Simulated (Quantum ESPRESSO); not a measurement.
# Single-point calculation, with input and output: Ge

The run: single-point calculation of Ge (4 atoms in the cell). Method and program: Kohn-Sham DFT of a periodic cell, PBE, SG15 PBE 1.2, no spin polarisation (Quantum ESPRESSO 7.5).

The structure derives from a Materials Project entry.

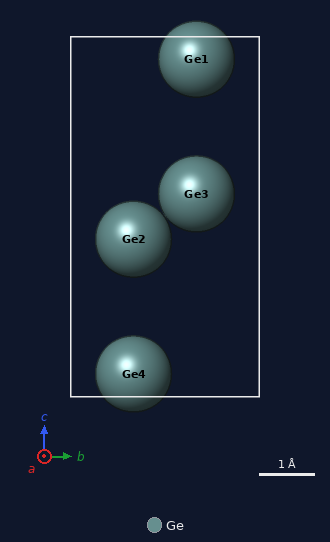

*The input geometry (spheres-only view of the cell of the calculation, along the a axis; atoms are numbered from 1 in the order of the input). An atom can appear more than once, as a periodic image.*

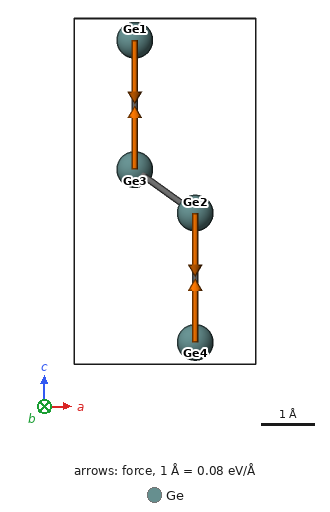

*Forces on the atoms as orange arrows (ball-and-stick view of the cell of the calculation, along the b axis; atoms are numbered from 1 in the order of the input).*

The largest act on all 4 Ge atoms (0.10 eV/Å). 

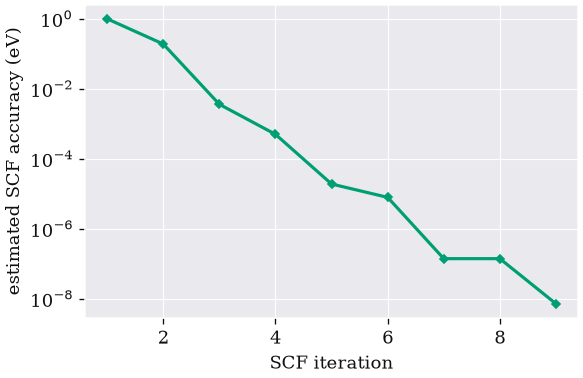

*Convergence of the self-consistent field: estimated SCF accuracy against the iteration.*

The field takes 9 iterations in all.

These pictures come from the run below.

**Input**
```
&CONTROL
  calculation = 'scf'
  prefix = 'pwscf'
  outdir = './tmp'
  pseudo_dir = './pseudo'
  tprnfor = .true.
  tstress = .true.
  disk_io = 'nowf'
/
&SYSTEM
  ibrav = 0
  nat = 4
  ntyp = 1
  ecutwfc = 70
  nbnd = 38
  occupations = 'smearing'
  smearing = 'fd'
  degauss = 0.00367493
/
&ELECTRONS
  conv_thr = 8d-10
  electron_maxstep = 120
  mixing_beta = 0.5
/
ATOMIC_SPECIES
Ge    72.6300 Ge_ONCV_PBE-1.2.upf
CELL_PARAMETERS angstrom
   3.9975858431    0.0000000000    0.0000000000
  -1.9987929216    3.4620108940    0.0000000000
   0.0000000000    0.0000000000    6.5993779500
ATOMIC_POSITIONS crystal
Ge     0.3333333333    0.6666666667    0.9370987500
Ge     0.6666666667    0.3333333333    0.4370987500
Ge     0.3333333333    0.6666666667    0.5629012500
Ge     0.6666666667    0.3333333333    0.0629012500
K_POINTS automatic
3 3 2 0 0 0
```

Run as:
```bash
OMP_NUM_THREADS=1 mpirun -n 2 pw.x -in pw.in > pw.out
```

**Log**
```
This program is part of the open-source Quantum ESPRESSO suite
     for quantum simulation of materials; please cite
         "P. Giannozzi et al., J. Phys.:Condens. Matter 21 395502 (2009);
         "P. Giannozzi et al., J. Phys.:Condens. Matter 29 465901 (2017);
         "P. Giannozzi et al., J. Chem. Phys. 152 154105 (2020);
          URL
     in publications or presentations arising from this work. More details at

     Message from routine setup:
     using ibrav=0 with symmetry is DISCOURAGED, use correct ibrav instead

     Subspace diagonalization in iterative solution of the eigenvalue problem:
     a serial algorithm will be used

     --------------------
     sticks:   dense  smooth     PW     G-vecs:    dense   smooth      PW
     Min         549     549    156                24347    24347    3758
     Max         550     550    157                24350    24350    3765
     Sum        1099    1099    313                48697    48697    7523

     Using Slab Decomposition

     bravais-lattice index     =            0
     lattice parameter (alat)  =       7.5543  a.u.
     unit-cell volume          =     616.3478 (a.u.)^3
     number of atoms/cell      =            4
     number of atomic types    =            1
     number of electrons       =        56.00
     number of Kohn-Sham states=           38
     kinetic-energy cutoff     =      70.0000  Ry
     charge density cutoff     =     280.0000  Ry
     scf convergence threshold =      8.0E-10
     mixing beta               =       0.5000
     number of iterations used =            8  plain     mixing
     Exchange-correlation= PBE
                           (   1   4   3   4   0   0   0)

     celldm(1)=   7.554342  celldm(2)=   0.000000  celldm(3)=   0.000000
     celldm(4)=   0.000000  celldm(5)=   0.000000  celldm(6)=   0.000000

     crystal axes: (cart. coord. in units of alat)
               a(1) = (   1.000000   0.000000   0.000000 )
               a(2) = (  -0.500000   0.866025   0.000000 )
               a(3) = (   0.000000   0.000000   1.650841 )

     reciprocal axes: (cart. coord. in units 2 pi/alat)
               b(1) = (  1.000000  0.577350 -0.000000 )
               b(2) = (  0.000000  1.154701  0.000000 )
               b(3) = (  0.000000 -0.000000  0.605752 )

     PseudoPot. # 1 for Ge read from file:
     Ge_ONCV_PBE-1.2.upf
     Pseudo is Norm-conserving, Zval = 14.0
     Generated using ONCVPSP code by D. R. Hamann
     Using radial grid of  602 points,  6 beta functions with:
                l(1) =   0
                l(2) =   0
                l(3) =   1
                l(4) =   1
                l(5) =   2
                l(6) =   2

     atomic species   valence    mass     pseudopotential
     Ge               14.00    72.63000     Ge( 1.00)

     24 Sym. Ops., with inversion, found (12 have fractional translation)

   Cartesian axes

     site n.     atom                  positions (alat units)
         1        Ge     tau(   1) = (  -0.0000000   0.5773503   1.5470009  )
         2        Ge     tau(   2) = (   0.5000000   0.2886751   0.7215805  )
         3        Ge     tau(   3) = (  -0.0000000   0.5773503   0.9292604  )
         4        Ge     tau(   4) = (   0.5000000   0.2886751   0.1038400  )

     number of k points=     6  Fermi-Dirac smearing, width (Ry)=  0.0037
                       cart. coord. in units 2pi/alat
        k(    1) = (   0.0000000   0.0000000   0.0000000), wk =   0.1111111
        k(    2) = (   0.0000000   0.0000000  -0.3028760), wk =   0.1111111
        k(    3) = (   0.0000000   0.3849002   0.0000000), wk =   0.6666667
        k(    4) = (   0.0000000   0.3849002  -0.3028760), wk =   0.6666667
        k(    5) = (   0.3333333   0.5773503   0.0000000), wk =   0.2222222
        k(    6) = (   0.3333333   0.5773503  -0.3028760), wk =   0.2222222

     Dense  grid:    48697 G-vectors     FFT dimensions: (  45,  45,  72)

     Initial potential from superposition of free atoms

     starting charge      55.7847, renormalised to      56.0000
     Starting wfcs are random

     Self-consistent Calculation

     iteration #  1     ecut=    70.00 Ry     beta= 0.50
     Davidson diagonalization with overlap
     ethr =  1.00E-02,  avg # of iterations =  9.2

     Threshold (ethr) on eigenvalues was too large:
     Diagonalizing with lowered threshold

     Davidson diagonalization with overlap
     ethr =  1.81E-04,  avg # of iterations =  4.3

     total energy              =    -566.23963734 Ry
     estimated scf accuracy    <       0.07358364 Ry

     iteration #  2     ecut=    70.00 Ry     beta= 0.50
     Davidson diagonalization with overlap
     ethr =  1.31E-04,  avg # of iterations =  1.2

     total energy              =    -566.24157743 Ry
     estimated scf accuracy    <       0.01365747 Ry

     iteration #  3     ecut=    70.00 Ry     beta= 0.50
     Davidson diagonalization with overlap
     ethr =  2.44E-05,  avg # of iterations =  1.8

     total energy              =    -566.24269279 Ry
     estimated scf accuracy    <       0.00026155 Ry

     iteration #  4     ecut=    70.00 Ry     beta= 0.50
     Davidson diagonalization with overlap
     ethr =  4.67E-07,  avg # of iterations =  7.2

     total energy              =    -566.24279733 Ry
     estimated scf accuracy    <       0.00003662 Ry

     iteration #  5     ecut=    70.00 Ry     beta= 0.50
     Davidson diagonalization with overlap
     ethr =  6.54E-08,  avg # of iterations =  2.0

     total energy              =    -566.24280371 Ry
     estimated scf accuracy    <       0.00000137 Ry

     iteration #  6     ecut=    70.00 Ry     beta= 0.50
     Davidson diagonalization with overlap
     ethr =  2.45E-09,  avg # of iterations =  2.7

     total energy              =    -566.24280382 Ry
     estimated scf accuracy    <       0.00000058 Ry

     iteration #  7     ecut=    70.00 Ry     beta= 0.50
     Davidson diagonalization with overlap
     ethr =  1.04E-09,  avg # of iterations =  2.0

     total energy              =    -566.24280391 Ry
     estimated scf accuracy    <       0.00000001 Ry

     iteration #  8     ecut=    70.00 Ry     beta= 0.50
     Davidson diagonalization with overlap
     ethr =  2.38E-11,  avg # of iterations =  3.2

     total energy              =    -566.24280391 Ry
     estimated scf accuracy    <       0.00000001 Ry

     iteration #  9     ecut=    70.00 Ry     beta= 0.50
     Davidson diagonalization with overlap
     ethr =  2.38E-11,  avg # of iterations =  2.0

     End of self-consistent calculation

          k = 0.0000 0.0000 0.0000 (  6063 PWs)   bands (ev):

   -13.8784 -13.8784 -13.8503 -13.8391 -13.8391 -13.8376 -13.8090 -13.8090
   -13.7553 -13.7553 -13.6353 -13.6310 -13.6310 -13.6202 -13.6021 -13.6021
   -13.5816 -13.5816 -13.5566 -13.5566  -1.7217   0.3089   3.4624   9.5701
     9.5701  10.9014  10.9671  11.0699  11.1664  11.1664  13.3082  13.3082
    13.7980  15.5870  15.5870  17.2421  18.3745  18.3745

          k = 0.0000 0.0000-0.3029 (  6058 PWs)   bands (ev):

   -13.8626 -13.8626 -13.8626 -13.8626 -13.8426 -13.8426 -13.7807 -13.7807
   -13.7807 -13.7807 -13.6291 -13.6291 -13.6143 -13.6143 -13.6143 -13.6143
   -13.5691 -13.5691 -13.5691 -13.5691  -0.9941  -0.9941   6.2591   6.2591
    10.1932  10.1932  10.1932  10.1932  11.7370  11.7370  14.4061  14.4061
    14.4061  14.4061  16.6545  16.6545  18.5679  18.5679

          k = 0.0000 0.3849 0.0000 (  6112 PWs)   bands (ev):

   -13.9029 -13.8856 -13.8799 -13.8552 -13.8256 -13.7972 -13.7755 -13.7375
   -13.7261 -13.7076 -13.7073 -13.6895 -13.6809 -13.6213 -13.6206 -13.6052
   -13.5691 -13.5684 -13.5396 -13.5378  -0.5760   1.5116   2.8828   5.7937
     6.3416   8.2706   9.0783   9.8884  11.8159  12.8450  14.5595  14.7255
    14.8399  17.8437  17.8870  18.0979  19.0184  19.3244

          k = 0.0000 0.3849-0.3029 (  6084 PWs)   bands (ev):

   -13.8790 -13.8790 -13.8722 -13.8722 -13.8258 -13.8258 -13.7585 -13.7585
   -13.7479 -13.7479 -13.6605 -13.6605 -13.6444 -13.6444 -13.6102 -13.6102
   -13.5655 -13.5655 -13.5523 -13.5523   0.1320   0.1320   4.3837   4.3837
     8.2570   8.2570   8.9227   8.9227  11.9778  11.9778  13.9124  13.9124
    16.8313  16.8313  18.0910  18.0910  19.4377  19.4377

          k = 0.3333 0.5774 0.0000 (  6084 PWs)   bands (ev):

   -13.9004 -13.8976 -13.8976 -13.8783 -13.7616 -13.7616 -13.7543 -13.7211
   -13.7090 -13.7090 -13.6964 -13.6964 -13.6797 -13.6797 -13.6701 -13.6563
   -13.5486 -13.5486 -13.5374 -13.5200   1.1786   1.1786   3.4587   3.4587
     6.0728   7.5914   7.5914   7.8479  12.5356  15.6442  15.6442  16.1529
    16.1529  17.5049  18.0299  18.0299  18.3710  18.3710

          k = 0.3333 0.5774-0.3029 (  6114 PWs)   bands (ev):

   -13.8901 -13.8901 -13.8797 -13.8797 -13.8089 -13.8089 -13.7378 -13.7378
   -13.7072 -13.7072 -13.6916 -13.6916 -13.6624 -13.6624 -13.6365 -13.6365
   -13.5692 -13.5692 -13.5286 -13.5286   1.3861   1.3861   2.8873   2.8873
     6.7692   6.7692   9.0329   9.0329  12.3089  12.3089  15.1863  15.1863
    16.8462  16.8462  17.6808  17.6808  18.4920  18.4920

     the Fermi energy is    11.1015 ev

!    total energy              =    -566.24280391 Ry
     estimated scf accuracy    <          5.3E-10 Ry
     smearing contrib. (-TS)   =      -0.00082165 Ry
     internal energy E=F+TS    =    -566.24198226 Ry

     The total energy is F=E-TS. E is the sum of the following terms:
     one-electron contribution =    -262.88532926 Ry
     hartree contribution      =     159.84753118 Ry
     xc contribution           =     -69.85960997 Ry
     ewald contribution        =    -393.34457420 Ry

     convergence has been achieved in   9 iterations

     Forces acting on atoms (cartesian axes, Ry/au):

     atom    1 type  1   force =    -0.00000000   -0.00000000   -0.00381787
     atom    2 type  1   force =     0.00000000    0.00000000   -0.00381787
     atom    3 type  1   force =    -0.00000000   -0.00000000    0.00381787
     atom    4 type  1   force =    -0.00000000    0.00000000    0.00381787

     Total force =     0.007636     Total SCF correction =     0.000023

     Computing stress (Cartesian axis) and pressure

          total   stress  (Ry/bohr**3)                   (kbar)     P=       50.57
   0.00047149   0.00000000   0.00000000           69.36        0.00        0.00
   0.00000000   0.00047149   0.00000000            0.00       69.36        0.00
   0.00000000   0.00000000   0.00008828            0.00        0.00       12.99

=------------------------------------------------------------------------------=
   JOB DONE.
=------------------------------------------------------------------------------=
```

**Key numbers**

| quantity | value |
| --- | --- |
| outcome | converged |
| space group (tolerance 0.01 Å) | P6₃/mmc (194) |
| electrons treated | 56 |
| free energy | −7704.1258 eV |
| Fermi energy | 11.101 eV |
| gap on the k-point mesh | 0.10 eV |
| pressure | 5.06 GPa |
| largest force (length of the vector) | 0.098 eV/Å |
| hardware | 2 threads of Arm Neoverse V2, 24 GiB of memory available, shared host |
| wall time | 16 s (CPU time 32 s) |
| peak memory | 0.14 GiB |

Points of doubt noted for this run: coarse mesh. So coarse a mesh can miss the band edges, so the true gap of this method can be much smaller, or zero. The k-point mesh is coarse for a cell of this size, so the results may not be converged.
